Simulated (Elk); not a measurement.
Run report: NbRu, single-point calculation

System: NbRu (2 atoms in the cell).
Method: DFT, PBEsol, all-electron APW+lo, Dirac cores, scalar-relativistic bands; ground state, no spin polarisation (Elk 11.2.3 (patched build)).

The structure derives from an entry of the Crystallography Open Database.

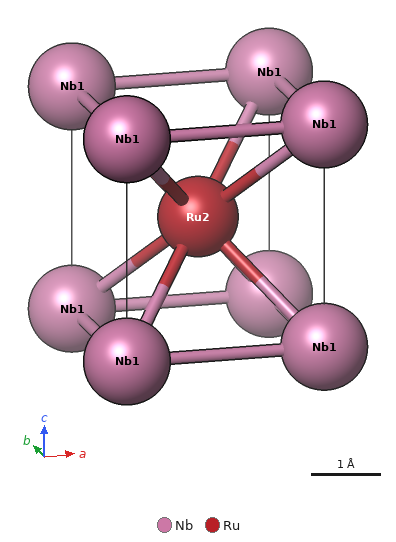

*The structure (ball-and-stick view of the cell of the calculation, seen slightly off an axis; atoms are numbered from 1 in the order of the input).*

Near neighbours in the crystal (not all of them lie inside the picture): Nb has 4 Nb at 3.00 Å and 8 Ru at 2.71 Å; Ru has 8 Nb at 2.71 Å and 4 Ru at 3.00 Å.

Input file (elk.in)
```
tasks
  0

xctype
  22

rgkmax
  7.5

gmaxvr
  14.0

lmaxapw
  9

lmaxo
  7

lmaxi
  2

nrmtscf
  1.5

lradstp
  4

nempty
  5

epspot
  1e-06

epsengy
  0.0001

maxscl
  150

swidth
  0.001

sppath
  './'

avec
  5.66917837388 0.00000000000 0.00000000000
  0.00000000000 5.66917837388 0.00000000000
  0.00000000000 0.00000000000 6.38727430124

atoms
  2
  'Nb.in'
  1
  0.000000000000 0.000000000000 0.000000000000   0.000 0.000 0.000
  'Ru.in'
  1
  0.500000000000 0.500000000000 0.500000000000   0.000 0.000 0.000

ngridk
  10 10 8
```

Launched with:
```bash
OMP_NUM_THREADS=1 elk
```

Standard output
```
┌─────────────────────────────────┐
│ Elk code version 11.2.3 started │
└─────────────────────────────────┘

Info(readinput): the functional depends on the density's gradient
 twice the muffin-tin radial points are taken where nrmtscf is not given

┌──────────────────┐
│ Current task : 0 │
└──────────────────┘

┌──────────────────┐
│ Elk code stopped │
└──────────────────┘
```

INFO.OUT (set-up, first and last loops)
```
┌─────────────────────────┐
│ Elk code version 11.2.3 │
└─────────────────────────┘

All units are atomic (Hartree, Bohr, etc.)

┌─────────────────────────────────────────────────┐
│ Ground-state run starting from atomic densities │
└─────────────────────────────────────────────────┘

Lattice vectors :
   5.669178374       0.000000000       0.000000000
   0.000000000       5.669178374       0.000000000
   0.000000000       0.000000000       6.387274301

Reciprocal lattice vectors :
   1.108306159       0.000000000       0.000000000
   0.000000000       1.108306159       0.000000000
   0.000000000       0.000000000      0.9837036913

Unit cell volume      :    205.2843353
Brillouin zone volume :    1.208325092

Muffin-tin inner radius fraction :   0.1000000000E-01

Nuclei treated as point charges

Species : 1 (Nb)
 parameters loaded from : Nb.in
 name : niobium
 nuclear charge    :   -41.00000000
 electronic charge :    41.00000000
 atomic mass :    169357.9704
 muffin-tin radius :    2.360000000
 number of radial points in muffin-tin :    897
 inner part over the whole radius :   0.9648666075E-02
 number on inner part of muffin-tin    :    641
 approximate nuclear radius :   0.8268951942E-04
 number of mesh points to nuclear radius :    331
 atomic positions (lattice), magnetic fields (Cartesian) :
  1 :   0.00000000  0.00000000  0.00000000    0.00000000  0.00000000  0.00000000

Species : 2 (Ru)
 parameters loaded from : Ru.in
 name : ruthenium
 nuclear charge    :   -44.00000000
 electronic charge :    44.00000000
 atomic mass :    184239.3393
 muffin-tin radius :    2.360000000
 number of radial points in muffin-tin :    897
 inner part over the whole radius :   0.9551810228E-02
 number on inner part of muffin-tin    :    641
 approximate nuclear radius :   0.8462081736E-04
 number of mesh points to nuclear radius :    334
 atomic positions (lattice), magnetic fields (Cartesian) :
  1 :   0.50000000  0.50000000  0.50000000    0.00000000  0.00000000  0.00000000

Total number of atoms per unit cell :    2
Total muffin-tin volume :    110.1170616
 ratio of muffin-tin to unit cell volume :   0.5364123930

Spin treatment :
 spin-unpolarised

Number of Bravais lattice symmetries :   16
Number of crystal symmetries         :   16
Crystal has inversion symmetry
Real symmetric eigensolver will be used

k-point grid :     10    10     8
k-point offset :    0.000000000       0.000000000       0.000000000
k-point set is reduced with full crystal symmetry group
Total number of k-points :      105

Muffin-tin radius times maximum |G+k| :    7.500000000
 using average radius
Maximum |G+k| for APW functions       :    3.177966102
Maximum (1/2)|G+k|²                   :    5.049734272
Maximum |G| for potential and density :    14.00000000
Constant for pseudocharge density :    8
 order of it for each species :   15  15
 order of it for pair densities of each species (exact exchange by exxq0 0: 16) :   11  11
Radial integration step length :    4

G-vector grid sizes :     27    27    30
Number of G-vectors :     9509

Maximum angular momentum used for
 APW functions            :    9
 outer part of muffin-tin :    7
 inner part of muffin-tin :    2

Total nuclear charge    :   -85.00000000
Total core charge       :    56.00000000
Total valence charge    :    29.00000000
Total excess charge     :    0.000000000
Total electronic charge :    85.00000000

Effective Wigner radius, rₛ :   0.8323054887

Number of empty states         :     10
Total number of valence states :     25
Total number of core states    :     56

Third-order local-orbitals added for an l without core states : T
Total number of local-orbitals :     36

Exchange-correlation functional :     22     0     0
 PBEsol, Phys. Rev. Lett. 100, 136406 (2008)
 gradient requirement :    1
 generalised gradient approximation (GGA)

Smearing type :    3
 Fermi-Dirac
Smearing width :   0.1000000000E-02
Effective electronic temperature (K) :    315.7750248

Mixing type :    3
 Broyden mixing, J. Phys. A: Math. Gen. 17, L317 (1984)

Kohn-Sham potential initialised from atomic data

┌──────────────────────────────┐
│ Self-consistent loop started │
└──────────────────────────────┘

┌─────────────────┐
│ Loop number : 1 │
└─────────────────┘

Energies :
 Fermi                       :     0.35305899492962
 sum of occupied eigenvalues :     -4963.3364214766
 electron kinetic            :      8656.4100468270
 core electron kinetic       :      8450.3904530668
 Coulomb                     :     -16757.111131139
 Coulomb potential           :     -13296.772317943
 nuclear-nuclear             :     -1114.9324951374
 electron-nuclear            :     -18019.193774499
 Hartree                     :      2377.0151384977
 Madelung                    :     -10108.724972167
 xc potential                :     -322.97415036067
 exchange                    :     -243.04302802338
 correlation                 :     -5.0614010630602
 electron entropic           :    -0.25499454648057E-03
 total energy                :     -8348.8057683929

Charges :
 core                        :    56.00000000
 valence                     :    29.00000000
 interstitial                :    4.407443370
 muffin-tins (core leakage)
  species : 1 (Nb)
   atom 1                    :    38.34391040     (  0.5130665620E-05)
  species : 2 (Ru)
   atom 1                    :    42.24864624     ( -0.8087839234E-06)
 total in muffin-tins        :    80.59255663
 total calculated charge     :    84.99981577
 total charge                :    85.00000000
 error                       :   0.1842263842E-03

[... loops left out ...]

┌──────────────────┐
│ Loop number : 16 │
└──────────────────┘

Energies :
 Fermi                       :     0.49929728271547
 sum of occupied eigenvalues :     -4955.3632366005
 electron kinetic            :      8663.9963243575
 core electron kinetic       :      8450.8268535643
 Coulomb                     :     -16763.416742804
 Coulomb potential           :     -13292.825561833
 nuclear-nuclear             :     -1114.9324951374
 electron-nuclear            :     -18036.252812007
 Hartree                     :      2387.7685643402
 Madelung                    :     -10117.003961888
 xc potential                :     -326.53399912478
 exchange                    :     -243.48124094418
 correlation                 :     -5.0617237083987
 electron entropic           :    -0.28193773559815E-03
 total energy                :     -8347.9636650370

Charges :
 core                        :    56.00000000
 valence                     :    29.00000000
 interstitial                :    4.059945349
 muffin-tins (core leakage)
  species : 1 (Nb)
   atom 1                    :    38.60145083     (  0.4676419785E-05)
  species : 2 (Ru)
   atom 1                    :    42.33860382     ( -0.8287142599E-06)
 total in muffin-tins        :    80.94005465
 total calculated charge     :    84.99977455
 total charge                :    85.00000000
 error                       :   0.2254504176E-03

┌──────────────────────────────┐
│ Self-consistent loop stopped │
└──────────────────────────────┘

Wrote STATE.OUT
```

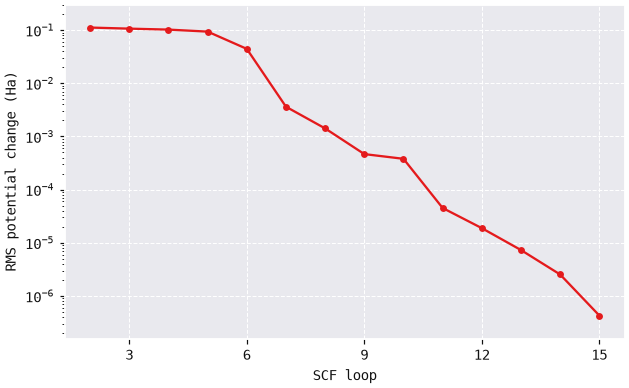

*Convergence of the self-consistent field: RMS potential change against the SCF loop.*

The residual falls at every step.

Key numbers

- outcome: converged
- space group (tolerance 0.01 Å): P4/mmm (123)
- total energy: −8347.963665 hartree
- Fermi energy: 0.499297 hartree
- hardware: 1 thread of Arm Neoverse V1, 24 GiB of memory available, shared host
- wall time: 26 s
- peak memory: 0.06 GiB
